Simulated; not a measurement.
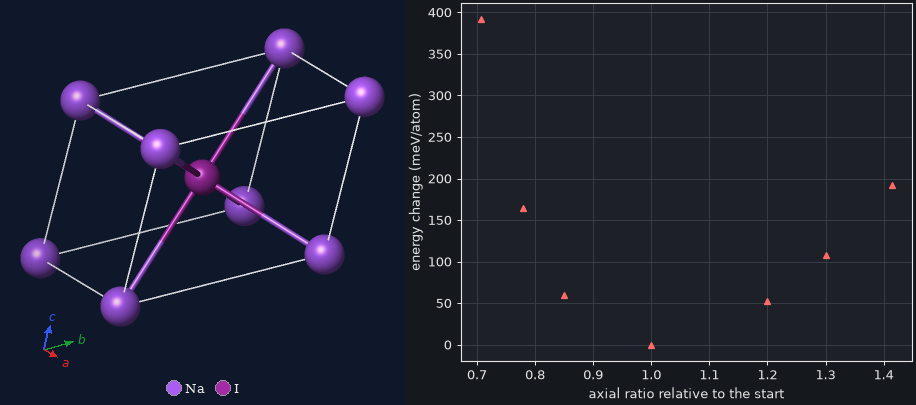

The picture above shows the energy change against relative axial ratio for NaI, space group Fm-3m (No. 225). The cell is drawn beside the plot.

Starting cell:
```yaml
crystal:
  lattice:
    - [0.00000, 3.23640, 3.23640]
    - [3.23640, 0.00000, 3.23640]
    - [3.23640, 3.23640, 0.00000]
  atoms:
    - { symbol: Na, position: [0.00000, 0.00000, 0.00000] }
    - { symbol: I, position: [0.50000, 0.50000, 0.50000] }
```

Calculation: deformation of a crystal at fixed volume, lengths along the axis scaled against those across it, fractional coordinates fixed, by plane-wave density functional theory with PAW datasets, free energies less that of the undisturbed cell, pressure positive in compression; scalar-relativistic. Level: PBE, no spin polarisation.

- wave cutoff: 420 eV
- k mesh: 8×8×8
- occupations: Gaussian
- smearing width: 0.05 eV
- k shift: (0, 0, 0) (mesh steps)
- start: as given
- path: tetragonal
- axis direction: (0, 0, 1) (Cartesian unit vector)

From this curve and the settings, what does the calculation give for the pressure and gap on the k mesh at the same points?

The pressure goes from 6.952 GPa at relative axial ratio 0.707 to 4.748 GPa at 1.414, not monotonically, with a low of 0.418 GPa at 1.000. The gap on the k mesh stays open and runs from 3.715 eV at relative axial ratio 0.707 to 3.753 eV at 1.414, with its largest value, 3.766 eV, at 1.300, with its least value, 3.623 eV, at 0.850.

| axial ratio relative to the start | pressure (GPa) | gap on the k mesh (eV) |
| --- | --- | --- |
| 0.707 | 6.952 | 3.715 |
| 0.780 | 3.473 | 3.652 |
| 0.850 | 1.633 | 3.623 |
| 1.000 | 0.418 | 3.644 |
| 1.200 | 1.673 | 3.720 |
| 1.300 | 2.950 | 3.766 |
| 1.414 | 4.748 | 3.753 |

Caveats: reference crystal is not relaxed.

Timing: 7 of the runs behind this (PBE single point; inputs of 2 atoms) needed 4.2 to 10 s of wall time each (median 6.7 s), on one thread of Arm Neoverse N1. Launch command: `dft run input.yaml --threads 1 --pin off --max-ram 1228MiB --backend cpu --events-out ev --progress --plain --runs-dir out`. The hosts were shared with other jobs. The program was a development build.
